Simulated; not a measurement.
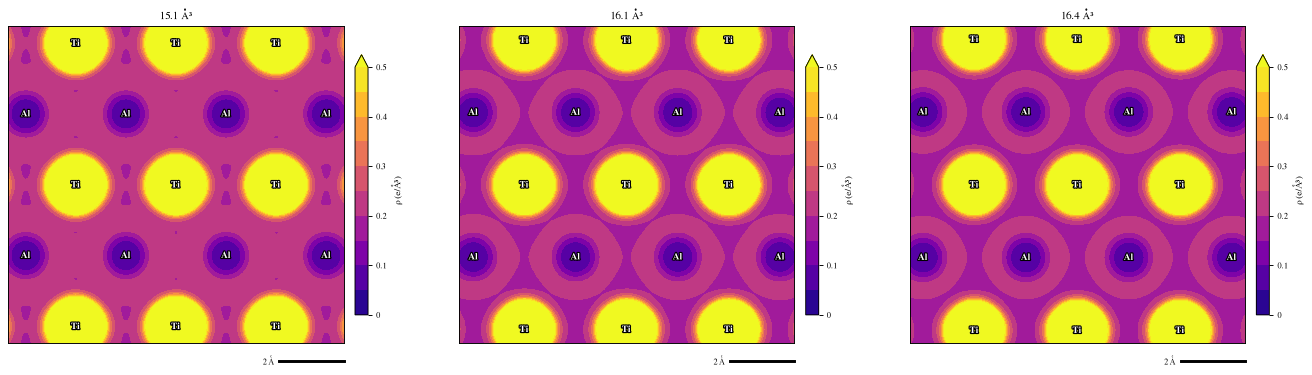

TiAl. The valence charge density (pseudo) of cells scaled evenly to different volumes (given per atom above each panel), on the (110) plane of each (indices in the axes of the cell below), at one length scale and on one colour scale.

A structure from a database of computed crystals, not necessarily the ambient phase.

Method: Kohn-Sham DFT of a periodic cell, LDA, built-in PAW.

The largest cell:

```
Ti Al
1.0
     3.24141    0.00000    0.00000
     0.00000    3.24141    0.00000
     0.00000    0.00000    3.24141
Ti Al
1 1
Direct
  0.00000 0.00000 0.00000
  0.50000 0.50000 0.50000
```

| volume (Å³/atom) | Ti–Al contact in the plane (Å) | ρ at its midpoint (e/Å³) | pressure (GPa) | 
| --- | --- | --- | --- |
| 15.10 | 2.697 | 0.213 | 1.3 | 
| 16.06 | 2.753 | 0.199 | −5.8 | 
| 16.39 | 2.771 | 0.195 | −7.7 | 
| 16.71 | 2.789 | ? | ? | 
| 17.03 | 2.807 | 0.186 | −11.0 | 

**What values belong in the row with question marks?**

Over the known rows ln ρ falls by 1.23 per Å of Ti–Al distance (a least-squares line), which gives 0.190 e/Å³ at 2.789 Å; the calculation gives 0.191 e/Å³. For the pressure, a straight line in volume between the neighbouring rows gives −9.3 GPa; the calculation gives −9.5.

Cost: 5 timed runs behind this (LDA single point; inputs of 2 atoms) took 0.74 to 0.9 s of wall time each (median 0.84 s), on 2 threads of Arm Neoverse V1. Launch command: `dft run input.yaml --threads 2 --pin off --max-ram 5632MiB --backend cpu --events-out ev --progress --plain --runs-dir out`. The hosts were shared with other jobs. The program was a development build.
